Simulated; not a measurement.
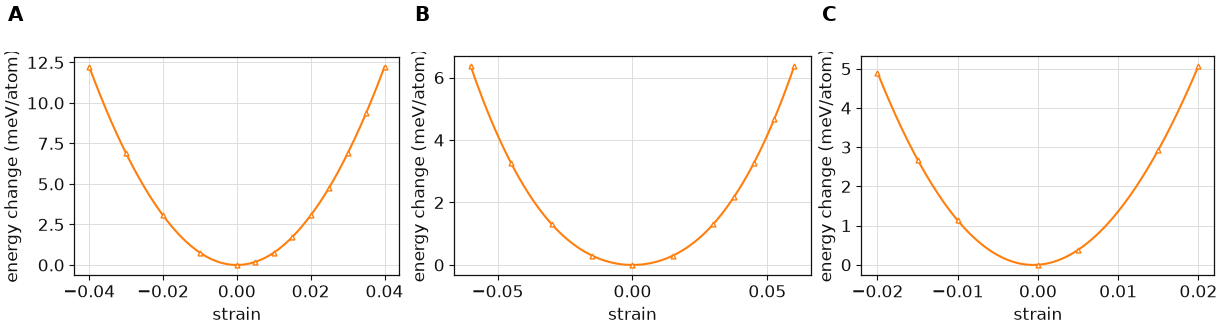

Each panel shows the energy change against strain for one of these solids: AlCu, Pm-3m (No. 221), 13.5 Å³/atom, strain pattern [0, 0, 0, 0, 0, 1]; AlN, F-43m (No. 216), 10.4 Å³/atom, strain pattern [0, 0, 0, 0, 0, 1]; TiAl, P-6m2 (No. 187), 16.5 Å³/atom, strain pattern [0, 0, 1, 0, 0, 0].

Calculation: homogeneous strain of a crystal along one Voigt pattern with engineering shear, fractional coordinates fixed, by plane-wave density functional theory with PAW datasets, free energies less that of the undisturbed cell, pressure positive in compression; scalar-relativistic. Level: r2SCAN, no spin polarisation.

Question: Match the panels to the solids.

Answer: A is AlN (energy change from 0.00 meV/atom to 12.23 meV/atom); B is AlCu (energy change from 0.00 meV/atom to 6.37 meV/atom); C is TiAl (energy change from 0.00 meV/atom to 5.07 meV/atom).

For AlCu, limits of the calculation: reference crystal is not relaxed.

Timing: 23 of the runs behind this (r2SCAN single point; inputs of 2 atoms) took 1.4 to 97 s of wall time each (median 68 s), on 1 to 2 threads of various AMD EPYC and Intel Xeon processors. The hosts were shared with other jobs. The program was a development build.
